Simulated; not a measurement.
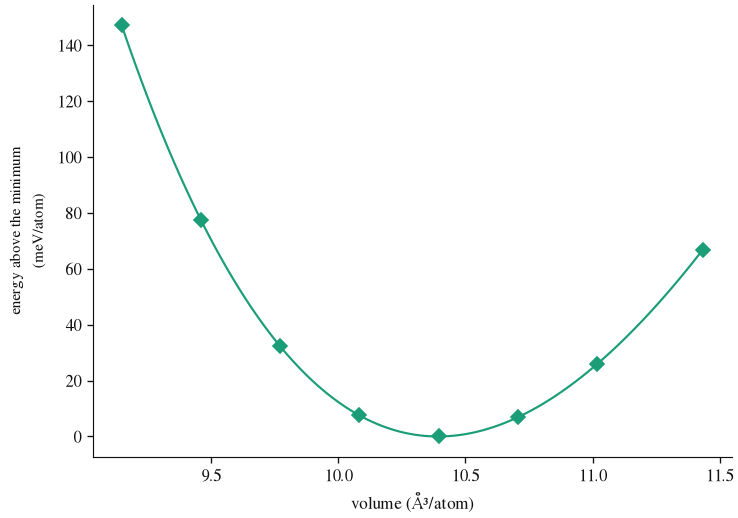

The plot gives the computed energy above the minimum against volume for Co, space group P6_3/mmc (No. 194).

Starting cell:
```cif
data_structure
_symmetry_space_group_name_H-M 'P 1'
_symmetry_Int_Tables_number 1
_cell_length_a 2.4552
_cell_length_b 2.4552
_cell_length_c 7.9648
_cell_angle_alpha 90.000
_cell_angle_beta 90.000
_cell_angle_gamma 120.000
_cell_volume 41.58
loop_
_atom_site_label
_atom_site_type_symbol
_atom_site_fract_x
_atom_site_fract_y
_atom_site_fract_z
_atom_site_occupancy
Co1 Co 0.00000 0.00000 0.00000 1
Co2 Co 0.33333 0.66667 0.25000 1
Co3 Co 0.00000 0.00000 0.50000 1
Co4 Co 0.66667 0.33333 0.75000 1
```

Calculation: third-order Birch-Murnaghan fit to density functional energies at scaled volumes of the given relaxed cell, shape and atoms relaxed at each volume (as far as symmetry leaves them free); energies count from the fitted minimum; plane waves with PAW datasets, Γ-centred k mesh. Level: PBEsol, collinear spin. The state reached is ferromagnetic.

- wave cutoff: 420 eV
- k mesh: 18×18×6
- occupations: Gaussian
- smearing width: 0.1 eV

From this curve and the settings, what does the calculation give for the pressure and largest moment at the same points?

The pressure falls from 42.76 GPa at volume 9.148 Å³/atom to −18.61 GPa at 11.435 Å³/atom, and changes sign near 10.39 Å³/atom. The largest moment rises from 1.57 μB at volume 9.148 Å³/atom to 1.74 μB at 11.435 Å³/atom.

| volume (Å³/atom) | pressure (GPa) | largest moment (μB) |
| --- | --- | --- |
| 9.148 | 42.76 | 1.57 |
| 9.459 | 29.18 | 1.60 |
| 9.771 | 17.70 | 1.62 |
| 10.083 | 8.07 | 1.64 |
| 10.395 | 0.00 | 1.67 |
| 10.707 | −6.80 | 1.69 |
| 11.019 | −12.52 | 1.71 |
| 11.435 | −18.61 | 1.74 |

Wall-clock times with 4 atoms in the input, where recorded: PBEsol fixed-volume relaxation (7 runs), 39 to 70 s each on one thread of Intel Xeon 6975P-C (Granite Rapids); PBEsol cell relaxation, 5.3 min on one thread of Arm Neoverse V1. Launch command: `dft run input.yaml --threads 1 --pin off --max-ram 2560MiB --backend cpu --events-out ev --progress --plain --runs-dir out`. This isn't a like-for-like benchmark. The hosts were shared with other jobs. The program was a development build.
